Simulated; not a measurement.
## Single-point calculation, with input and output: SnP

System: SnP (I4mm, 2 atoms in the cell).
Method: DFT PBE, spin-orbit coupling, plane waves, PAW.

The structure derives from an entry of the Crystallography Open Database. The run did not end well. It belongs to a series of runs on one base structure; here: states of the whole zone by energy, transport at constant relaxation time. Figures and captions count atoms from 1; the log counts them from 0 in places.

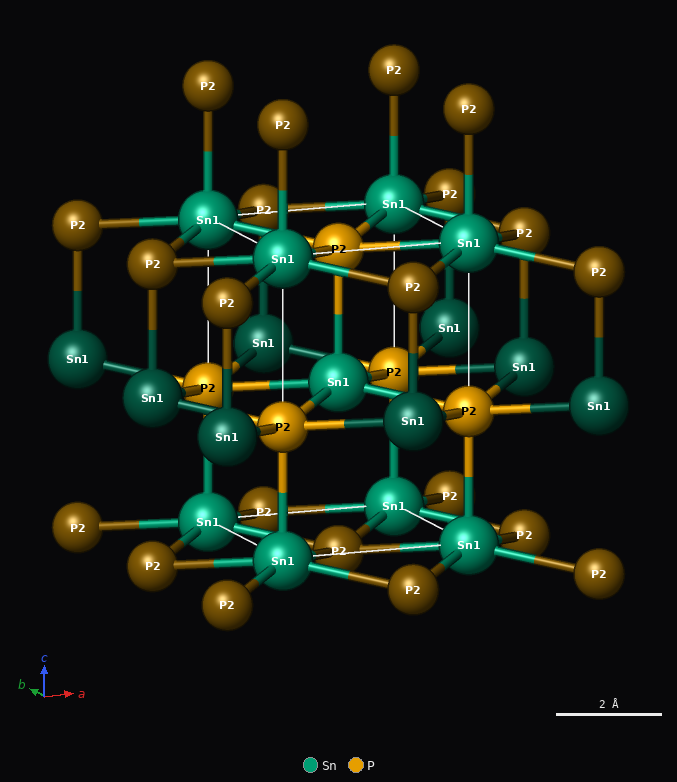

The input geometry (ball-and-stick view of the cell 2 times as large as that of the calculation, set on its symmetry axes, seen slightly off an axis; neighbours outside the cell are drawn fainter; atoms are numbered from 1 in the order of the input).

### Input file
```yaml
crystal:
  lattice:
    - [-1.9215676869, 1.9215676869, 2.96270277]
    - [1.9215676869, -1.9215676869, 2.96270277]
    - [1.9215676869, 1.9215676869, -2.96270277]
  atoms:
    - { symbol: Sn, position: [-0.0073561706, -0.0073561706, 0.0] }
    - { symbol: P, position: [0.4353561706, 0.4353561706, 0.0] }
basis:
  ecutwfc: 420
  ecutrho_ratio: 4
kpoints:
  mp_grid: { grid: [10, 10, 10] }
hamiltonian:
  xc: pbe
scf:
  occupations: { method: gaussian, width: 0.05 }
output:
  forces: true
  stress: true
  eigenvalues: true
  populations: true
  states_by_energy: { minimum_broadening: 0.05 }
magnetization:
  noncollinear: true
  spin_orbit: true
```

Machine: 4 threads of Arm Neoverse N1, 54 GiB of memory available, shared host.

Launched with:
```bash
dft run input.yaml --threads 4 --pin off --max-ram 9216MiB --backend cpu --events-out ev --progress --plain --runs-dir out
```

### Output
```
Engine: dft, aarch64-unknown-linux-gnu
Pseudopotentials: kind: paw_fr
Pseudopotential: Sn, paw_fr, valence charge 14, recommended cutoff 420 eV (normal), Sn.paw#standard-fr
Pseudopotential: P, paw_fr, valence charge 5, recommended cutoff 420 eV (normal), P.paw#standard-fr
Functional definition: PBE
  parameter kappa = 0.804
  parameter beta = 0.06672455060314922
  exchange = pbe_x(kappa = kappa, mu = beta*pi^2/3)
  correlation = pbe_c(beta = beta)
non-collinear run that drives no moment, with spin-orbit: no starting moment large enough to seed its density (crystal.atoms[].spin), no starting occupations that ask for one, no magnetisation constraint and no magnetic field, so the semilocal B_xc is pinned to zero
Crystal: 2 atoms, lattice volume = 43.758 Å³
Basis set: ecut = 420 eV, 869 PW (Γ), exchange–correlation on 54×54×54 points (8 copies of the dense FFT grid, shifted against one another)
Bands: 28, of which v1, the nominal top of the filled ones, is band 19 counted from 1 (18 counted from 0)
Symmetry: 8 space group operations + 8 with time reversal
Magnetic group: BNS 107.228 (UNI 888), of the structure as read, at distance tolerance 3.5e-5 Å
k-points: 102 of 1000 (time reversal used)
Projection manifold: j_resolved (fully-relativistic pseudo-atomic orbitals)
Non-local potential: Sn, projectors of the file, l = 0: 2, l = 1: 4, l = 2: 4, l = 3: 4
Non-local potential: P, projectors of the file, l = 0: 2, l = 1: 4, l = 2: 4
PAW form: soft (Blöchl's): semilocal exchange-correlation on the pseudo side does not see the compensation charge
PAW one-centre angular grid: Sn, 590 points (default); XC on 64 Gauss nodes
PAW one-centre angular grid: P, 110 points (default); XC on 64 Gauss nodes
Initial density: superposition of atomic densities (chi_scale 0.1, normalization cell, long waves kept (reshape's long-wave potential 0.00 eV rms))
Initial wavefunctions: pseudopotential atomic-orbital guess
Functional: x = pbe(κ = 0.804, μ = 0.2195149727645171), c = pbe(β = 0.06672455060314922)
SCF iter   1: F=—  HF=-6782.185106 eV  |F-HF|=—  |Δ(HF+E_count)|=         —  Δρ=2.79e-2  dr2=4.89e-1  dr2_m=0.00e0 (ungated)  ethr=3.10e-3  |M|=0.00e0 ∫|m|=0.00e0 μB  |m|>n=0.0e0 m-floor=0.0e0 τ_xc=0.0e0  β_m=0.30  ⟨swp⟩=8.7  Hψ=17994  notcnv=0  defer=36
preconditioner: auto → Kerker (q_TF=auto, 2.374 Å⁻¹)  [metal: Δε(μ)=0.002 eV  Ē_g=18.089 eV  σ=0.050 eV  W_gap=0.03  n_scr=14 (ndim 8)  ℏωp=24.5 eV  f_vac=0.000  D(μ)=0.46/eV (n_scr^D=0)]
spin=Noncollinear: Kerker preconditioning applied to the charge; magnetization (m_x, m_y, m_z) channels mix plain (no charge-response kernel on spin).
SCF iter   2: F=—  HF=-6782.123448 eV  |F-HF|=—  |Δ(HF+E_count)|=   6.17e-2  Δρ=2.10e-2  dr2=2.62e-1  dr2_m=0.00e0 (ungated)  ethr=2.57e-3  |M|=0.00e0 ∫|m|=0.00e0 μB  |m|>n=0.0e0 m-floor=0.0e0 τ_xc=0.0e0  β_m=0.65  ⟨swp⟩=1.4  Hψ=3753  notcnv=0  defer=148
preconditioner: auto → none  [insulator: Δε(μ)=0.127 eV  Ē_g=18.179 eV  σ=0.050 eV  W_gap=0.59  n_scr=14 (ndim 8)  ℏωp=24.5 eV  f_vac=0.000  D(μ)=0.53/eV (n_scr^D=0)  ε∞_Penn≈2.8]
SCF iter   3: F=—  HF=-6782.072056 eV  |F-HF|=—  |Δ(HF+E_count)|=   5.14e-2  Δρ=2.96e-3  dr2=3.37e-3  dr2_m=0.00e0 (ungated)  ethr=1.38e-3  |M|=0.00e0 ∫|m|=0.00e0 μB  |m|>n=0.0e0 m-floor=0.0e0 τ_xc=0.0e0  β_m=0.75  ⟨swp⟩=2.6  Hψ=3962  notcnv=0  defer=285
SCF iter   4: F=—  HF=-6782.072602 eV  |F-HF|=—  |Δ(HF+E_count)|=   5.46e-4  Δρ=1.23e-3  dr2=6.94e-4  dr2_m=0.00e0 (ungated)  ethr=1.77e-5  |M|=0.00e0 ∫|m|=0.00e0 μB  |m|>n=0.0e0 m-floor=0.0e0 τ_xc=0.0e0  β_m=0.65  ⟨swp⟩=2.1  Hψ=5353  notcnv=0  defer=304
SCF iter   5: F=—  HF=-6782.072327 eV  |F-HF|=—  |Δ(HF+E_count)|=   2.75e-4  Δρ=2.77e-4  dr2=1.57e-5  dr2_m=0.00e0 (ungated)  ethr=3.65e-6  |M|=0.00e0 ∫|m|=0.00e0 μB  |m|>n=0.0e0 m-floor=0.0e0 τ_xc=0.0e0  β_m=0.76  ⟨swp⟩=2.0  Hψ=4496  notcnv=0  defer=304
SCF iter   6: F=—  HF=-6782.072331 eV  |F-HF|=—  |Δ(HF+E_count)|=   3.31e-6  Δρ=7.34e-5  dr2=2.89e-6  dr2_m=0.00e0 (ungated)  ethr=8.24e-8  |M|=0.00e0 ∫|m|=0.00e0 μB  |m|>n=0.0e0 m-floor=0.0e0 τ_xc=0.0e0  β_m=0.66  ⟨swp⟩=2.1  Hψ=4736  notcnv=0  defer=304
SCF iter   7: F=-6782.072330 eV  HF=-6782.072330 eV  |F-HF|=1.73e-8  |Δ(HF+E_count)|=   1.02e-6  Δρ=9.03e-6  dr2=2.12e-8  dr2_m=0.00e0 (ungated)  ethr=5.26e-10  |M|=0.00e0 ∫|m|=0.00e0 μB  |m|>n=0.0e0 m-floor=0.0e0 τ_xc=0.0e0  ⟨swp⟩=11.5  Hψ=17364  notcnv=0
SCF 1 converged in 7 iterations: F = -6782.072330 eV  dr2 = 2.12e-8
  greatest PAW one-centre occupation: 0.991 electrons in one spin orbital (limit 2), on the Sn atom at site 0 (counted from 0), in its partial waves of l = 2
```

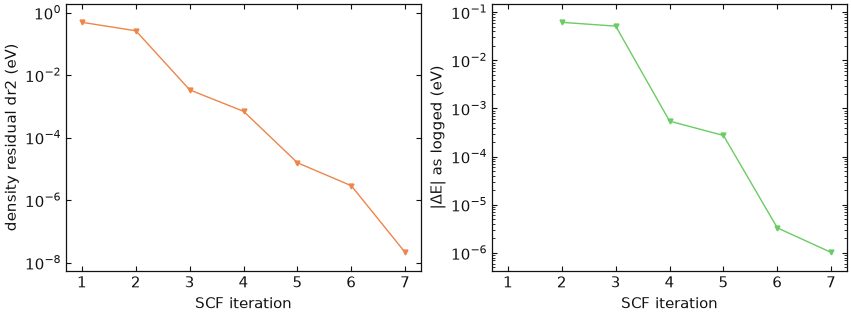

Convergence of the self-consistent field: density residual dr2 and size of the energy change against the SCF iteration. The run ended after 7 iterations.

```
NSCF: frozen V_eff on 8 k-points
```

### Outcome

- outcome: stopped at the time limit
- space group (tolerance 0.01 Å): I4mm (107)
- wall time: 22 min (CPU time 73 min)
- peak memory: 2.4 GiB

### Diagnosis

The run was cut off by its time limit, so the output is incomplete.
